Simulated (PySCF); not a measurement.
**Electronic-structure run of PbS (part 2 of 2)**

Continued. System: PbS (Fm-3m, 2 atoms in the cell). Method: Kohn-Sham DFT of a periodic cell in Gaussian orbitals, r2SCAN, DZVP-MOLOPT-SR/GTH-PBE, no spin polarisation (PySCF 2.14.0); 4×4×4 k-mesh, fermi-dirac of 0.05 eV. The structure derives from an entry of the Crystallography Open Database. It belongs to a series of runs on one base structure; here: functional = r2SCAN.

Geometry of the input (Å; fractional positions):
```
0.0000  2.9657  2.9657
2.9657  0.0000  2.9657
2.9657  2.9657  0.0000
Pb 0.0000  0.0000  0.0000
S  0.5000  0.5000  0.5000
```

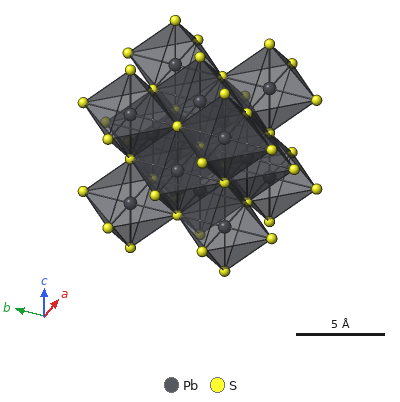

Figure 1. The input geometry (polyhedral view of the cell 4 times as large as that of the calculation, set on its symmetry axes, seen at an oblique angle; polyhedra are completed across the faces of the cell). An atom can appear more than once, as a periodic image.

Output, continued:
```
k-points in IBZ                         weights
  0:  0.000000,  0.000000,  0.000000    1/64
  1: -0.000000, -0.000000,  0.250000    1/64
  2: -0.000000, -0.000000,  0.500000    1/64
  3: -0.000000, -0.000000,  0.750000    1/64
  4:  0.000000,  0.250000, -0.000000    1/64
  5:  0.000000,  0.250000,  0.250000    1/64
  6: -0.000000,  0.250000,  0.500000    1/64
  7: -0.000000,  0.250000,  0.750000    1/64
  8:  0.000000,  0.500000, -0.000000    1/64
  9:  0.000000,  0.500000,  0.250000    1/64
 10:  0.000000,  0.500000,  0.500000    1/64
 11: -0.000000,  0.500000,  0.750000    1/64
 12:  0.000000,  0.750000, -0.000000    1/64
 13:  0.000000,  0.750000,  0.250000    1/64
 14:  0.000000,  0.750000,  0.500000    1/64
 15:  0.000000,  0.750000,  0.750000    1/64
 16:  0.250000,  0.000000,  0.000000    1/64
 17:  0.250000,  0.000000,  0.250000    1/64
 18:  0.250000, -0.000000,  0.500000    1/64
 19:  0.250000, -0.000000,  0.750000    1/64
 20:  0.250000,  0.250000,  0.000000    1/64
 21:  0.250000,  0.250000,  0.250000    1/64
 22:  0.250000,  0.250000,  0.500000    1/64
 23:  0.250000,  0.250000,  0.750000    1/64
 24:  0.250000,  0.500000, -0.000000    1/64
 25:  0.250000,  0.500000,  0.250000    1/64
 26:  0.250000,  0.500000,  0.500000    1/64
 27:  0.250000,  0.500000,  0.750000    1/64
 28:  0.250000,  0.750000, -0.000000    1/64
 29:  0.250000,  0.750000,  0.250000    1/64
 30:  0.250000,  0.750000,  0.500000    1/64
 31:  0.250000,  0.750000,  0.750000    1/64
 32:  0.500000,  0.000000,  0.000000    1/64
 33:  0.500000,  0.000000,  0.250000    1/64
 34:  0.500000,  0.000000,  0.500000    1/64
 35:  0.500000, -0.000000,  0.750000    1/64
 36:  0.500000,  0.250000,  0.000000    1/64
 37:  0.500000,  0.250000,  0.250000    1/64
 38:  0.500000,  0.250000,  0.500000    1/64
 39:  0.500000,  0.250000,  0.750000    1/64
 40:  0.500000,  0.500000,  0.000000    1/64
 41:  0.500000,  0.500000,  0.250000    1/64
 42:  0.500000,  0.500000,  0.500000    1/64
 43:  0.500000,  0.500000,  0.750000    1/64
 44:  0.500000,  0.750000, -0.000000    1/64
 45:  0.500000,  0.750000,  0.250000    1/64
 46:  0.500000,  0.750000,  0.500000    1/64
 47:  0.500000,  0.750000,  0.750000    1/64
 48:  0.750000,  0.000000,  0.000000    1/64
 49:  0.750000, -0.000000,  0.250000    1/64
 50:  0.750000,  0.000000,  0.500000    1/64
 51:  0.750000,  0.000000,  0.750000    1/64
 52:  0.750000,  0.250000, -0.000000    1/64
 53:  0.750000,  0.250000,  0.250000    1/64
 54:  0.750000,  0.250000,  0.500000    1/64
 55:  0.750000,  0.250000,  0.750000    1/64
 56:  0.750000,  0.500000,  0.000000    1/64
 57:  0.750000,  0.500000,  0.250000    1/64
 58:  0.750000,  0.500000,  0.500000    1/64
 59:  0.750000,  0.500000,  0.750000    1/64
 60:  0.750000,  0.750000,  0.000000    1/64
 61:  0.750000,  0.750000,  0.250000    1/64
 62:  0.750000,  0.750000,  0.500000    1/64
 63:  0.750000,  0.750000,  0.750000    1/64

******** <class 'pyscf.scf.hf.SmearingKsymAdaptedKRKS_Scanner'> ********
method = SmearingKsymAdaptedKRKS_Scanner
initial guess = minao
damping factor = 0
level_shift factor = 0
DIIS = <class 'pyscf.scf.diis.CDIIS'>
diis_start_cycle = 1
diis_space = 8
diis_damp = 0
SCF conv_tol = 1e-07
SCF conv_tol_grad = None
SCF max_cycles = 60
direct_scf = True
direct_scf_tol = 1e-13

******** PBC SCF flags ********
N kpts (BZ) = 64
N kpts (IBZ) = 64
Exchange divergence treatment (exxdiv) = ewald
    madelung (= occupied orbital energy shift) = 0.1022593157225164
    Total energy shift due to Ewald probe charge = -1/2 * Nelec*madelung = -0.511296578613
DF object = <pyscf.pbc.df.fft.FFTDF object>
XC functionals = r2scan
small_rho_cutoff = 0
Uniform grid, mesh = [31 31 31]
Set gradient conv threshold to 0.000316228
nelec by numeric integration = 9.999999999999998
init E= -13.4470567611272
    sigma = 0.00183747  Optimized mu = 0.233495595773  entropy = 0.0265708000513
nelec by numeric integration = 10.00000000000003
    Total E(T) = -13.7740171890155  Free energy = -13.7740660120635  E0 = -13.7740416005395
cycle= 1 E= -13.7740171890155  delta_E= -0.327  |g|= 2.19  |ddm|= 19.3
    sigma = 0.00183747  Optimized mu = 0.184426598278  entropy = 9.70163920781e-07
nelec by numeric integration = 10.000000000000012
    Total E(T) = -13.7370679546001  Free energy = -13.7370679563827  E0 = -13.7370679554914
cycle= 2 E= -13.7370679546001  delta_E= 0.0369  |g|= 3.02  |ddm|= 13.5
    sigma = 0.00183747  Optimized mu = 0.208781000954  entropy = 0.00549506879419
nelec by numeric integration = 10.000000000000023
    Total E(T) = -13.8204429163987  Free energy = -13.8204530134228  E0 = -13.8204479649108
cycle= 3 E= -13.8204429163987  delta_E= -0.0834  |g|= 0.226  |ddm|= 5.73
    sigma = 0.00183747  Optimized mu = 0.210521177031  entropy = 0.00789480648056
nelec by numeric integration = 10.000000000000025
    Total E(T) = -13.8209300399948  Free energy = -13.8209445464649  E0 = -13.8209372932298
cycle= 4 E= -13.8209300399948  delta_E= -0.000487  |g|= 0.0143  |ddm|= 0.433
    sigma = 0.00183747  Optimized mu = 0.210717284638  entropy = 0.00808159558121
nelec by numeric integration = 10.000000000000023
    Total E(T) = -13.8209315219243  Free energy = -13.8209463716137  E0 = -13.820938946769
cycle= 5 E= -13.8209315219243  delta_E= -1.48e-06  |g|= 0.000456  |ddm|= 0.0268
    sigma = 0.00183747  Optimized mu = 0.210719656259  entropy = 0.0080859911146
nelec by numeric integration = 10.000000000000025
    Total E(T) = -13.8209315155458  Free energy = -13.8209463733119  E0 = -13.8209389444288
cycle= 6 E= -13.8209315155458  delta_E= 6.38e-09  |g|= 3.04e-05  |ddm|= 0.000928
    sigma = 0.00183747  Optimized mu = 0.210719186508  entropy = 0.00808470330176
nelec by numeric integration = 10.000000000000023
    Total E(T) = -13.8209315179041  Free energy = -13.8209463733039  E0 = -13.820938945604
Extra cycle  E= -13.8209315179041  delta_E= -2.36e-09  |g|= 4.22e-05  |ddm|= 0.000155
converged SCF energy = -13.8209315179041
ASE energy = -376.08670269 eV
levels (eV)
k  0.0000  0.0000  0.0000   -8.842 -0.799 3.107 3.107 3.107 10.955 10.955 10.955 12.938 12.938
k -0.0000 -0.0000  0.2500   -8.332 -2.363 3.226 3.226 4.203 8.069 8.808 8.808 13.608 14.719
k -0.0000 -0.0000  0.5000   -7.569 -3.854 3.407 3.407 5.471 5.997 7.499 7.499 15.143 19.517
k -0.0000 -0.0000  0.7500   -8.332 -2.363 3.226 3.226 4.203 8.069 8.808 8.808 13.608 14.719
k  0.0000  0.2500 -0.0000   -8.332 -2.363 3.226 3.226 4.203 8.069 8.808 8.808 13.608 14.719
k  0.0000  0.2500  0.2500   -8.185 -2.116 2.388 2.388 3.565 8.022 10.736 10.736 10.764 16.216
k -0.0000  0.2500  0.5000   -7.477 -3.133 1.402 2.415 3.073 8.587 9.458 10.094 12.513 18.384
k -0.0000  0.2500  0.7500   -7.689 -3.158 1.458 3.295 4.579 7.048 7.973 10.145 15.394 15.812
k  0.0000  0.5000 -0.0000   -7.569 -3.854 3.407 3.407 5.471 5.997 7.499 7.499 15.143 19.517
k  0.0000  0.5000  0.2500   -7.477 -3.133 1.402 2.415 3.073 8.587 9.458 10.094 12.513 18.384
k  0.0000  0.5000  0.5000   -7.345 -2.070 -0.070 1.758 1.758 9.648 11.478 11.522 11.522 17.525
k -0.0000  0.5000  0.7500   -7.477 -3.133 1.402 2.415 3.073 8.587 9.458 10.094 12.513 18.384
k  0.0000  0.7500 -0.0000   -8.332 -2.363 3.226 3.226 4.203 8.069 8.808 8.808 13.608 14.719
k  0.0000  0.7500  0.2500   -7.689 -3.158 1.458 3.295 4.579 7.048 7.973 10.145 15.394 15.812
k  0.0000  0.7500  0.5000   -7.477 -3.133 1.402 2.415 3.073 8.587 9.458 10.094 12.513 18.384
k  0.0000  0.7500  0.7500   -8.185 -2.116 2.388 2.388 3.565 8.022 10.736 10.736 10.764 16.216
k  0.2500  0.0000  0.0000   -8.332 -2.363 3.226 3.226 4.203 8.069 8.808 8.808 13.608 14.719
k  0.2500  0.0000  0.2500   -8.185 -2.116 2.388 2.388 3.565 8.022 10.736 10.736 10.764 16.216
k  0.2500 -0.0000  0.5000   -7.477 -3.133 1.402 2.415 3.073 8.587 9.458 10.094 12.513 18.384
k  0.2500 -0.0000  0.7500   -7.689 -3.158 1.458 3.295 4.579 7.048 7.973 10.145 15.394 15.812
k  0.2500  0.2500  0.0000   -8.185 -2.116 2.388 2.388 3.565 8.022 10.736 10.736 10.764 16.216
k  0.2500  0.2500  0.2500   -8.332 -2.363 3.226 3.226 4.203 8.069 8.808 8.808 13.608 14.719
k  0.2500  0.2500  0.5000   -7.689 -3.158 1.458 3.295 4.579 7.048 7.973 10.145 15.394 15.812
k  0.2500  0.2500  0.7500   -7.477 -3.133 1.402 2.415 3.073 8.587 9.458 10.094 12.513 18.384
k  0.2500  0.5000 -0.0000   -7.477 -3.133 1.402 2.415 3.073 8.587 9.458 10.094 12.513 18.384
k  0.2500  0.5000  0.2500   -7.689 -3.158 1.458 3.295 4.579 7.048 7.973 10.145 15.394 15.812
k  0.2500  0.5000  0.5000   -7.477 -3.133 1.402 2.415 3.073 8.587 9.458 10.094 12.513 18.384
k  0.2500  0.5000  0.7500   -7.252 -2.878 0.719 0.719 4.290 7.745 10.608 10.608 14.734 14.734
k  0.2500  0.7500 -0.0000   -7.689 -3.158 1.458 3.295 4.579 7.048 7.973 10.145 15.394 15.812
k  0.2500  0.7500  0.2500   -7.477 -3.133 1.402 2.415 3.073 8.587 9.458 10.094 12.513 18.384
k  0.2500  0.7500  0.5000   -7.252 -2.878 0.719 0.719 4.290 7.745 10.608 10.608 14.734 14.734
k  0.2500  0.7500  0.7500   -7.477 -3.133 1.402 2.415 3.073 8.587 9.458 10.094 12.513 18.384
k  0.5000  0.0000  0.0000   -7.569 -3.854 3.407 3.407 5.471 5.997 7.499 7.499 15.143 19.517
k  0.5000  0.0000  0.2500   -7.477 -3.133 1.402 2.415 3.073 8.587 9.458 10.094 12.513 18.384
k  0.5000  0.0000  0.5000   -7.345 -2.070 -0.070 1.758 1.758 9.648 11.478 11.522 11.522 17.525
k  0.5000 -0.0000  0.7500   -7.477 -3.133 1.402 2.415 3.073 8.587 9.458 10.094 12.513 18.384
k  0.5000  0.2500  0.0000   -7.477 -3.133 1.402 2.415 3.073 8.587 9.458 10.094 12.513 18.384
k  0.5000  0.2500  0.2500   -7.689 -3.158 1.458 3.295 4.579 7.048 7.973 10.145 15.394 15.812
k  0.5000  0.2500  0.5000   -7.477 -3.133 1.402 2.415 3.073 8.587 9.458 10.094 12.513 18.384
k  0.5000  0.2500  0.7500   -7.252 -2.878 0.719 0.719 4.290 7.745 10.608 10.608 14.734 14.734
Mulliken charges [ 0.55956 -0.55956]
nelec by numeric integration = 10.000000000000023
k  0.0000  0.0000  0.0000     -8.842   -0.799    3.107    3.107    3.107   10.955   10.955   10.955   12.938   12.938   12.938
k  0.1000  0.0000  0.1000     -8.732   -1.196    2.962    2.962    3.709    9.220   10.719   10.719   12.356   13.876   13.876
k  0.2000  0.0000  0.2000     -8.406   -1.859    2.600    2.600    4.193    7.674   10.635   10.635   11.256   15.892   16.005
k  0.3000  0.0000  0.3000     -7.948   -2.281    2.185    2.185    2.622    8.824   10.358   10.910   10.910   16.574   18.941
k  0.4000  0.0000  0.4000     -7.523   -2.277    0.809    1.873    1.873    9.824   10.606   11.321   11.321   17.239   20.058
k  0.5000  0.0000  0.5000     -7.345   -2.070   -0.070    1.758    1.758    9.648   11.478   11.522   11.522   17.525   19.460
k  0.5000  0.1250  0.6250     -7.300   -2.524    0.144    1.415    2.851    9.673    9.970   11.214   12.310   18.420   18.662
k  0.5000  0.2500  0.7500     -7.252   -2.878    0.719    0.719    4.291    7.745   10.608   10.608   14.734   14.734   18.859
k  0.3750  0.3750  0.7500     -7.297   -2.915    0.355    2.253    2.784    9.112    9.776   10.975   12.345   18.454   19.787
k  0.3125  0.3125  0.6250     -7.392   -3.264    0.848    2.782    3.675    8.005    8.662   10.518   14.553   16.760   17.637
k  0.2500  0.2500  0.5000     -7.689   -3.158    1.458    3.296    4.579    7.048    7.973   10.145   15.394   15.812   17.241
k  0.1875  0.1875  0.3750     -8.106   -2.635    2.094    3.514    4.808    7.070    8.042   10.018   14.334   14.482   17.139
k  0.1250  0.1250  0.2500     -8.496   -1.880    2.637    3.392    4.146    8.319    8.908   10.231   13.579   13.601   15.076
k  0.0625  0.0625  0.1250     -8.756   -1.140    2.988    3.192    3.432    9.926   10.173   10.686   13.100   13.111   13.589
k  0.0000  0.0000  0.0000     -8.842   -0.799    3.107    3.107    3.107   10.955   10.955   10.955   12.938   12.938   12.938
k  0.1000  0.1000  0.1000     -8.760   -1.134    3.126    3.126    3.359   10.091   10.359   10.359   13.164   13.265   13.265
k  0.2000  0.2000  0.2000     -8.509   -1.913    3.184    3.184    3.906    8.705    9.307    9.307   13.409   14.102   14.102
k  0.3000  0.3000  0.3000     -8.134   -2.806    3.274    3.274    4.495    7.495    8.367    8.367   13.905   15.482   15.482
k  0.4000  0.4000  0.4000     -7.749   -3.548    3.366    3.366    5.054    6.547    7.727    7.727   14.694   17.474   17.474
k  0.5000  0.5000  0.5000     -7.569   -3.854    3.407    3.407    5.471    5.997    7.499    7.499   15.143   19.517   19.517
k  0.5312  0.4375  0.5312     -7.537   -3.775    2.858    3.256    4.840    6.499    7.746    8.334   15.053   17.943   19.096
k  0.5625  0.3750  0.5625     -7.454   -3.550    1.817    2.913    3.974    7.459    8.358    9.613   14.509   16.864   18.770
k  0.5938  0.3125  0.5938     -7.352   -3.227    0.870    2.544    3.286    8.419    9.097   10.523   13.363   17.388   18.980
k  0.6250  0.2500  0.6250     -7.297   -2.915    0.355    2.253    2.784    9.112    9.776   10.975   12.345   18.454   19.787
k  0.5625  0.2500  0.6875     -7.277   -2.896    0.449    1.375    3.723    8.320   10.175   10.879   13.183   16.597   19.291
k  0.5000  0.2500  0.7500     -7.252   -2.878    0.719    0.719    4.291    7.745   10.608   10.608   14.734   14.734   18.859
k  0.5000  0.3000  0.7000     -7.286   -3.013    0.892    1.009    4.286    7.627   10.375   10.529   14.697   14.736   19.407
k  0.5000  0.3500  0.6500     -7.371   -3.306    1.386    1.739    4.297    7.337    9.608   10.170   14.693   15.184   20.585
k  0.5000  0.4000  0.6000     -7.469   -3.592    2.123    2.626    4.429    6.950    8.548    9.354   14.863   16.335   19.531
k  0.5000  0.4500  0.5500     -7.542   -3.787    2.948    3.246    4.937    6.403    7.741    8.223   15.072   18.025   19.237
k  0.5000  0.5000  0.5000     -7.569   -3.854    3.407    3.407    5.471    5.997    7.499    7.499   15.143   19.517   19.517
k  0.4750  0.4750  0.5500     -7.549   -3.803    3.035    3.308    5.020    6.338    7.660    8.084   15.089   18.309   19.203
k  0.4500  0.4500  0.6000     -7.492   -3.655    2.246    3.061    4.304    7.058    8.085    9.123   14.824   17.094   18.847
k  0.4250  0.4250  0.6500     -7.412   -3.428    1.406    2.761    3.676    7.860    8.651   10.037   14.076   16.925   18.781
k  0.4000  0.4000  0.7000     -7.335   -3.159    0.723    2.478    3.171    8.586    9.243   10.647   13.135   17.599   19.095
k  0.3750  0.3750  0.7500     -7.297   -2.915    0.355    2.253    2.784    9.112    9.776   10.975   12.345   18.454   19.787
k  0.6250  0.2500  0.6250     -7.297   -2.915    0.355    2.253    2.784    9.112    9.776   10.975   12.345   18.454   19.787
k  0.5833  0.1667  0.5833     -7.309   -2.542    0.122    1.985    2.277    9.633   10.577   11.238   11.556   18.964   19.781
k  0.5417  0.0833  0.5417     -7.334   -2.208   -0.021    1.816    1.903    9.710   11.245   11.415   11.441   17.925   19.687
k  0.5000  0.0000  0.5000     -7.345   -2.070   -0.070    1.758    1.758    9.648   11.478   11.522   11.522   17.525   19.460
```

Results in brief:

```json
{"quantity": "outcome", "value": "converged"}
{"quantity": "space group (tolerance 0.01 Å)", "value": "Fm-3m (225)"}
{"quantity": "electrons treated", "value": "10"}
{"quantity": "free energy", "value": "−376.0871 eV"}
{"quantity": "total energy", "value": "−376.0867 eV"}
{"quantity": "Fermi energy", "value": "5.734 eV"}
{"quantity": "gap on the k-point mesh", "value": "0.53 eV"}
{"quantity": "gap on the band path", "value": "0.53 eV"}
```

Spin–orbit coupling is left out, which matters for Pb.

Hardware: 4 threads of AMD EPYC 7R43 (Zen 3). The host was shared with other jobs.
